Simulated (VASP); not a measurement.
System: KHO, space group P2_1 (No. 4), 6 atoms in the cell, biaxial (xy) strain −1.3%.

Space group P2_1 (No. 4). a = 3.870 Å, b = 3.913 Å, c = 5.582 Å, α = 90.00°, β = 110.19°, γ = 90.00°
| atom | site | symmetry | x | y | z |
| --- | --- | --- | --- | --- | --- |
| K | 2a | 1 | 0.1407 | 0.2404 | 0.2807 |
| H | 2a | 1 | 0.4666 | 0.1011 | 0.9333 |
| O | 2a | 1 | 0.3943 | 0.2591 | 0.7900 |

Computed with VASP 6.6.1: DFT, PBE, plane waves, PAW, 8×6×6 k mesh.

What does the calculation give for the electronic structure?

There is a gap; over the k points computed it is 4.06 eV. The upper group of valence states starts about 1.3 eV under the valence-band top (which lies at −2.0 eV on this axis), with a gap beneath it; it holds about 8 electrons a cell. Within the window shown, the tallest peak of the filled states lies 0.5 eV under the valence-band top, at about 16 states per eV and cell.

The atoms aren't at rest in this cell (largest force 0.6 eV/Å), so the relaxed material can differ.

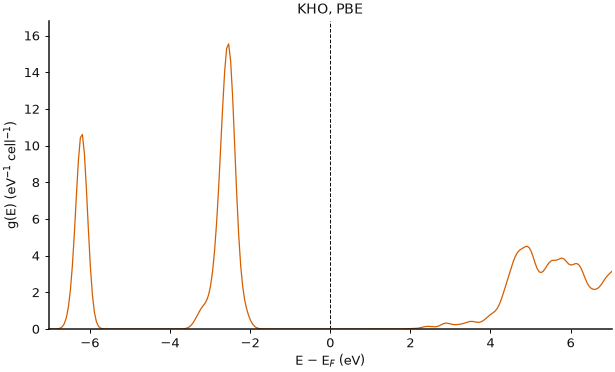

Density of states. Energies are counted from the Fermi level, put mid-gap where there is a gap. The curve is built from the levels of the k mesh with Gaussians 0.3 eV wide, which also blur the band edges.

The PBE single point behind this (6 atoms in its input) took 3 min of wall time on one MPI rank of Intel Xeon Platinum 8488C. Command: `mpirun -np 1 vasp_std`. The host was shared with other jobs.
